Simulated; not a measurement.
**What a change does: single-point calculation on Ge**

System: Ge (6 atoms in the cell).
Method of run A: DFT, r2SCAN, plane waves, PAW, no spin polarisation.

The structure derives from an entry of the Crystallography Open Database. Text and figures count atoms from 1; the logs count them from 0 in places.

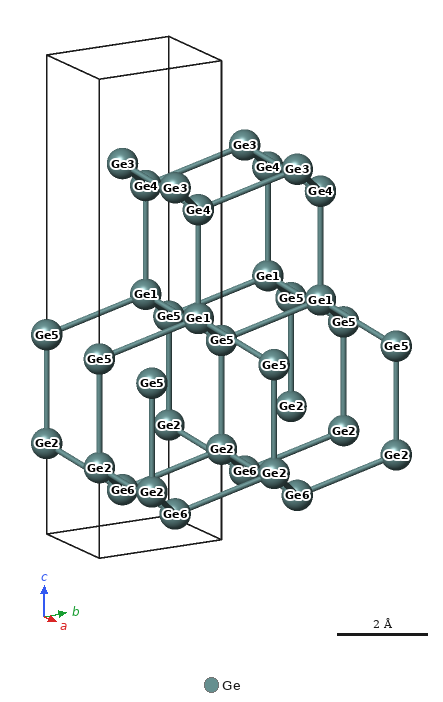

**Figure 1.** The structure (ball-and-stick view of the cell of the calculation, set on other vectors, repeated 2 × 2 × 1, seen slightly off an axis; atoms are numbered from 1 in the order of the input). An atom can appear more than once, as a periodic image.

### The input, run A
```yaml
crystal:
  lattice:
    - [2.8375026868, -2.8375026868, 0.0]
    - [2.8375026868, 0.0, -2.8375026868]
    - [6.2523556429, 6.2523556429, 6.2523556429]
  atoms:
    - { symbol: Ge, position: [0.6666666667, 0.6666666667, 0.49161824] }
    - { symbol: Ge, position: [1.0, 0.0, 0.1890653198] }
    - { symbol: Ge, position: [0.3333333333, 0.3333333333, 0.7941711602] }
    - { symbol: Ge, position: [0.6666666667, 0.6666666667, 0.7185329302] }
    - { symbol: Ge, position: [1.0, 1.0, 0.41598001] }
    - { symbol: Ge, position: [0.3333333333, 0.3333333333, 0.1134270898] }
basis:
  ecutwfc: 500
kpoints:
  mp_grid: { grid: [10, 10, 4], shift: [0.5, 0.5, 0.5] }
hamiltonian:
  xc: r2scan
scf:
  occupations: { method: gaussian, width: 0.03 }
output:
  forces: true
  eigenvalues: true
  stress: true
```

Launched with:
```bash
dft run input.yaml --threads 2 --pin off --max-ram 5120MiB --backend cpu --events-out ev --progress --plain --runs-dir out
```

Hardware: 2 threads of Intel Xeon (Sapphire Rapids), 192 GiB of memory available, shared host.

### Output, shortened to warnings, some set-up lines, iterations and results (run A)
```
Warning: crystal.symmetry: narrowed to the stabiliser of the k-point mesh — unitary ops 12 → 4; excluded 8 operations that carry a point of the 10×10×4 mesh (shift [0.5, 0.5, 0.5]) off the mesh (the run samples exactly the mesh kpoints.mp_grid names, as under crystal.symmetry.detect: false, and its converged state has the mesh's symmetry, not the crystal's; ε∞, the Born charges and the force …
Basis set: ecut = 500 eV, 3861 PW (Γ), exchange–correlation on 120×120×320 points (64 copies of the dense FFT grid, shifted against one another)
Symmetry: 4 space group operations
k-points: 110 of 400
Initial density: superposition of atomic densities (neutral atoms: chi_scale 0, normalization atom), corrected by the library's trained network
[...]
SCF iter   1: F=—  HF=-25816.230364 eV  |F-HF|=—  |Δ(HF+E_count)|=         —  Δρ=6.62e-3  dr2=5.65e-2  dr2_τ=1.10e-2  ethr=1.77e-3  ⟨swp⟩=6.5  Hψ=20240  notcnv=0  defer=33
SCF iter   2: F=—  HF=-25816.275542 eV  |F-HF|=—  |Δ(HF+E_count)|=   4.52e-2  Δρ=4.49e-3  dr2=2.32e-2  dr2_τ=3.31e-4  ethr=6.73e-5  ⟨swp⟩=3.0  Hψ=12381  notcnv=0  defer=334
SCF iter   3: F=—  HF=-25816.246053 eV  |F-HF|=—  |Δ(HF+E_count)|=   2.95e-2  Δρ=8.81e-4  dr2=5.03e-4  dr2_τ=9.47e-6  ethr=2.76e-5  ⟨swp⟩=2.1  Hψ=10561  notcnv=0  defer=334
SCF iter   4: F=—  HF=-25816.246073 eV  |F-HF|=—  |Δ(HF+E_count)|=   2.04e-5  Δρ=1.45e-4  dr2=8.02e-5  dr2_τ=1.10e-6  ethr=5.98e-7  ⟨swp⟩=2.0  Hψ=9898  notcnv=0  defer=334
SCF iter   5: F=—  HF=-25816.246116 eV  |F-HF|=—  |Δ(HF+E_count)|=   4.25e-5  Δρ=3.80e-5  dr2=4.80e-6  dr2_τ=7.19e-8  ethr=9.55e-8  ⟨swp⟩=3.0  Hψ=9910  notcnv=0  defer=334
SCF iter   6: F=—  HF=-25816.246117 eV  |F-HF|=—  |Δ(HF+E_count)|=   8.88e-7  Δρ=1.01e-5  dr2=2.10e-7  dr2_τ=3.94e-9  ethr=5.71e-9  ⟨swp⟩=2.1  Hψ=6619  notcnv=0  defer=334
SCF iter   7: F=-25816.246117 eV  HF=-25816.246117 eV  |F-HF|=8.89e-9  |Δ(HF+E_count)|=   1.25e-7  Δρ=3.08e-6  dr2=1.44e-8  dr2_τ=2.37e-10  ethr=1.19e-10  ⟨swp⟩=10.1  …
SCF 1 converged in 7 iterations: F = -25816.246117 eV  dr2 = 1.44e-8
SCF converged after 7 iterations
Free energy (F): -25816.246117 eV
Harris-Foulkes:  -25816.246117 eV  (|F-HF|=8.89e-9)
Internal energy: -25816.245548 eV  (E = F + TS)
E sigma→0 (E₀):  -25816.245832 eV
Entropy (-TS):   -0.000569 eV (-0.095 meV/atom)
Fermi energy:    6.793723 eV
--- Per-component energies (eV) ---
  E_band       = -1061.089346
  E_kinetic    = 661.997082
  E_local      = -16029.557477  (includes V_loc(G=0)·N_el)
  E_nonlocal   = 2516.557654
  E_hartree    = 7059.516948
  E_xc         = -412.347237
  E_vxc        = -404.562663  (∫ρ·V_xc dr)
  E_paw        = -12201.404137  (= ΣΔE_a)
  E_vpaw       = -1947.611323  (= ΣTr[D̂ρ^β])
  E_aug_tail   = 0.000100  (compensation charges beyond the density's cutoff)
  E_vtau       = 23.054062  (kinetic-family band-sum trace: ∫τ·v_τ [+ j·A + Jᵃ·Aᵃ] dr)
  E_ewald      = -7404.493887
  E_core_change = -6.514595  (= ΣΔE_core)
  E_smearing   = -0.000569  (= −TS)
  E_closure    = 0.000000  (closes the sum)
  Σ components = -25816.246117   (vs F -25816.246117, Δ=0.00e0)
--- Forces (eV/Å), atoms counted from 1 ---
  atom   1  Ge    -0.06999081    -0.07895934    -0.07895934
  atom   2  Ge    -0.24539591    -0.25109250    -0.25109250
  atom   3  Ge     0.57604922     0.56579004     0.56579004
  atom   4  Ge     0.24539591     0.25109250     0.25109250
  atom   5  Ge     0.06999081     0.07895934     0.07895934
  atom   6  Ge    -0.57604922    -0.56579004    -0.56579004
  max |Σ_I F_I| component: 0.00e0 eV/Å
--- Stress (GPa, compression-positive) ---
       -1.280922      -1.304459      -1.304459
       -1.304459      -1.347471      -1.355907
       -1.304459      -1.355907      -1.347471
  P = ⅓ Tr σ = -1.3253 GPa (-13.253 kbar)
```

Run B used a changed input.

### The two runs side by side

| quantity | run A | run B |
| --- | --- | --- |
| outcome | converged | converged |
| free energy per atom (eV) | −4302.7077 | −4302.7078 |
| gap on the mesh (eV) | 0.00 | 0.00 |
| pressure (GPa) | −1.33 | −1.26 |
| largest force (eV/Å) | 0.986 | 0.922 |
| SCF iterations | 7 | 7 |
| irreducible k-points | 110 | 50 |
| plane waves at Γ | 3861 | 3861 |
| wall time (shared host) | 39 s | 20 s |

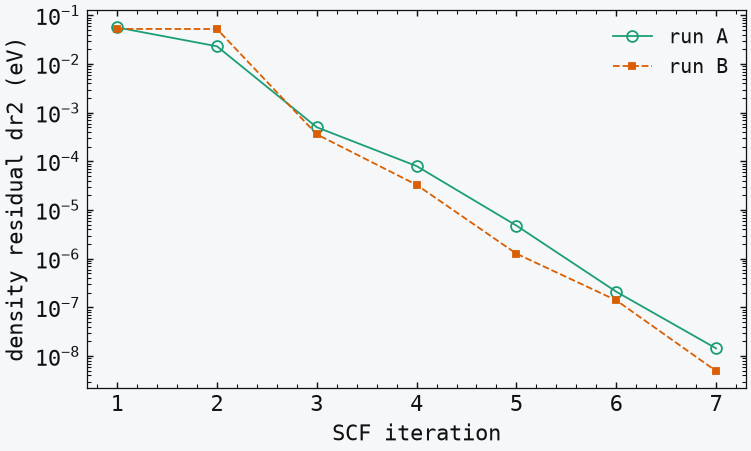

**Figure 2.** Convergence of the two runs: density residual dr2 against the SCF iteration. Run A takes 7 iterations in all, and run B takes 7.

What was changed in the input?

The change (lines with − go, lines with + come):
```diff
-  mp_grid: { grid: [10, 10, 4], shift: [0.5, 0.5, 0.5] }
+  mp_grid: { grid: [10, 10, 4] }
```

The free energy of run B is 0.13 meV per atom lower, which measures how much it depends on this numerical setting. The largest force goes from 0.986 to 0.922 eV/Å. The number of SCF iterations is the same. The irreducible k-points go from 110 to 50. On the same kind of shared host run B took about 0.52 times as long.

### Output, shortened to warnings, some set-up lines, iterations and results (run B)
```
Basis set: ecut = 500 eV, 3861 PW (Γ), exchange–correlation on 120×120×320 points (64 copies of the dense FFT grid, shifted against one another)
Symmetry: 12 space group operations
k-points: 50 of 400
Initial density: superposition of atomic densities (neutral atoms: chi_scale 0, normalization atom), corrected by the library's trained network
[...]
SCF iter   1: F=—  HF=-25816.231362 eV  |F-HF|=—  |Δ(HF+E_count)|=         —  Δρ=6.53e-3  dr2=5.27e-2  dr2_τ=1.10e-2  ethr=1.77e-3  ⟨swp⟩=6.4  Hψ=9199  notcnv=0  defer=12
SCF iter   2: F=—  HF=-25816.281172 eV  |F-HF|=—  |Δ(HF+E_count)|=   4.98e-2  Δρ=4.66e-3  dr2=5.25e-2  dr2_τ=3.85e-4  ethr=6.27e-5  ⟨swp⟩=3.1  Hψ=5618  notcnv=0  defer=165
SCF iter   3: F=—  HF=-25816.246999 eV  |F-HF|=—  |Δ(HF+E_count)|=   3.42e-2  Δρ=5.21e-4  dr2=3.60e-4  dr2_τ=5.36e-6  ethr=6.25e-5  ⟨swp⟩=2.8  Hψ=4891  notcnv=0  defer=165
SCF iter   4: F=—  HF=-25816.246875 eV  |F-HF|=—  |Δ(HF+E_count)|=   1.23e-4  Δρ=1.17e-4  dr2=3.30e-5  dr2_τ=5.25e-7  ethr=4.28e-7  ⟨swp⟩=2.0  Hψ=4486  notcnv=0  defer=165
SCF iter   5: F=—  HF=-25816.246908 eV  |F-HF|=—  |Δ(HF+E_count)|=   3.28e-5  Δρ=2.52e-5  dr2=1.27e-6  dr2_τ=1.63e-8  ethr=3.93e-8  ⟨swp⟩=2.0  Hψ=4546  notcnv=0  defer=165
SCF iter   6: F=—  HF=-25816.246907 eV  |F-HF|=—  |Δ(HF+E_count)|=   6.70e-7  Δρ=8.27e-6  dr2=1.40e-7  dr2_τ=1.70e-9  ethr=1.19e-10  ⟨swp⟩=10.8  Hψ=11946  notcnv=0
SCF iter   7: F=-25816.246907 eV  HF=-25816.246907 eV  |F-HF|=3.29e-9  |Δ(HF+E_count)|=   4.10e-8  Δρ=2.39e-6  dr2=4.94e-9  dr2_τ=1.35e-10  ethr=1.19e-10  ⟨swp⟩=4.0  Hψ=7521  …
SCF 1 converged in 7 iterations: F = -25816.246907 eV  dr2 = 4.94e-9
SCF converged after 7 iterations
Free energy (F): -25816.246907 eV
Harris-Foulkes:  -25816.246907 eV  (|F-HF|=3.29e-9)
Internal energy: -25816.246641 eV  (E = F + TS)
E sigma→0 (E₀):  -25816.246774 eV
Entropy (-TS):   -0.000266 eV (-0.044 meV/atom)
Fermi energy:    6.936493 eV
--- Per-component energies (eV) ---
  E_band       = -1060.829171
  E_kinetic    = 662.033714
  E_local      = -16029.762810  (includes V_loc(G=0)·N_el)
  E_nonlocal   = 2516.463223
  E_hartree    = 7059.684514
  E_xc         = -412.382881
  E_vxc        = -404.618533  (∫ρ·V_xc dr)
  E_paw        = -12201.274020  (= ΣΔE_a)
  E_vpaw       = -1947.375646  (= ΣTr[D̂ρ^β])
  E_aug_tail   = 0.000100  (compensation charges beyond the density's cutoff)
  E_vtau       = 23.063356  (kinetic-family band-sum trace: ∫τ·v_τ [+ j·A + Jᵃ·Aᵃ] dr)
  E_ewald      = -7404.493887
  E_core_change = -6.514595  (= ΣΔE_core)
  E_smearing   = -0.000266  (= −TS)
  E_closure    = 0.000000  (closes the sum)
  Σ components = -25816.246907   (vs F -25816.246907, Δ=0.00e0)
--- Forces (eV/Å), atoms counted from 1 ---
  atom   1  Ge    -0.10338037    -0.10338037    -0.10338037
  atom   2  Ge    -0.27064351    -0.27064351    -0.27064351
  atom   3  Ge     0.53224191     0.53224191     0.53224191
  atom   4  Ge     0.27064351     0.27064351     0.27064351
  atom   5  Ge     0.10338037     0.10338037     0.10338037
  atom   6  Ge    -0.53224191    -0.53224191    -0.53224191
  max |Σ_I F_I| component: 1.11e-16 eV/Å
--- Stress (GPa, compression-positive) ---
       -1.259160      -1.352230      -1.352230
       -1.352230      -1.259160      -1.352230
       -1.352230      -1.352230      -1.259160
  P = ⅓ Tr σ = -1.2592 GPa (-12.592 kbar)
```

For run A: Warnings: the k-point mesh lowers the symmetry that the run can use.
